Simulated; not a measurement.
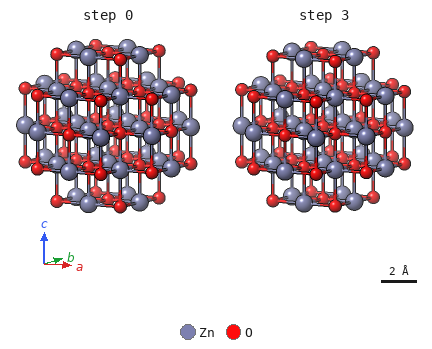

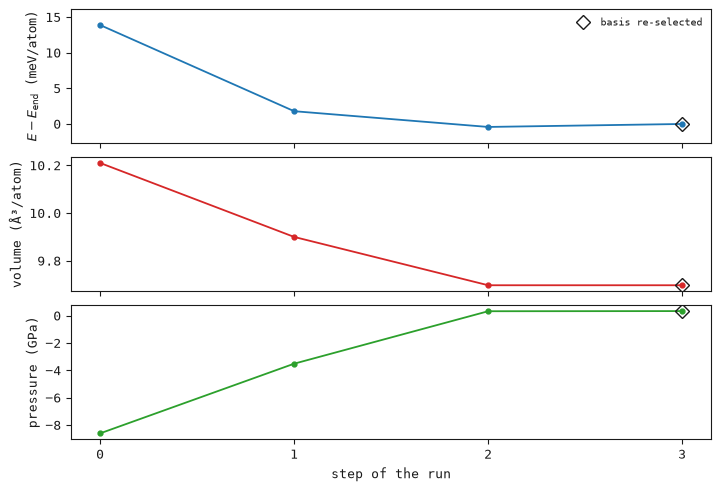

First and last geometry of a relaxation of solid ZnO (set up in Fm-3m) (coarse preliminary run), with the history of the run. The picture is a ball-and-stick view of the conventional cell (4 times the calculation's cell), seen from a free direction. Lengths and directions refer to the drawn axes.

All numbers below come from an electronic-structure code, DFT r2SCAN, scalar-relativistic, plane waves, PAW.

The input:
```yaml
crystal:
  lattice:
    - [0.0, 2.169442, 2.169442]
    - [2.169442, 0.0, 2.169442]
    - [2.169442, 2.169442, 0.0]
  atoms:
    - { symbol: Zn, position: [0.0, 0.0, 0.0] }
    - { symbol: O, position: [0.5, 0.5, 0.5] }
basis:
  ecutwfc: 500
kpoints:
  mp_grid: { grid: [8, 8, 8] }
hamiltonian:
  xc: r2scan
scf:
  occupations: { method: gaussian, width: 0.1 }
output:
  forces: true
  stress: true
  eigenvalues: true
relax:
  adjacent_minimum: "off"
  f_tol: 0.05
  max_steps: 80
  cell: { stress_tol: 0.5 }
```

Launched with:
```bash
dft run input.yaml --threads 1 --pin off --max-ram 2560MiB --backend cpu --events-out ev --progress --plain --runs-dir out
```

What do the curves and the structures tell?

Answer. It converged. The atoms keep their places relative to the cell (all moves are under 0.005 Å). The volume changes by −5.0 %, with a = b = c 4.339 → 4.265 Å (−1.7 %). Some distances before and after: Zn1–O2 2.169 → 2.133 Å. The space group stays Fm-3m (No. 225). Over 2 accepted moves (3 points after the start) the energy falls by 13.9 meV per atom. All forces vanish by symmetry, so only the cell relaxes. Pressure: −8.61 GPa at the start and 0.34 GPa at the end. At 1 point the geometry stayed and the basis and grid were re-selected for the new cell (energy shift of 0.4 meV per atom at most each time). Cost: 3 s on 1 thread of AMD EPYC 9R45 96-Core Processor (Zen 5), with other jobs on the host, peak memory 0.38 GiB.
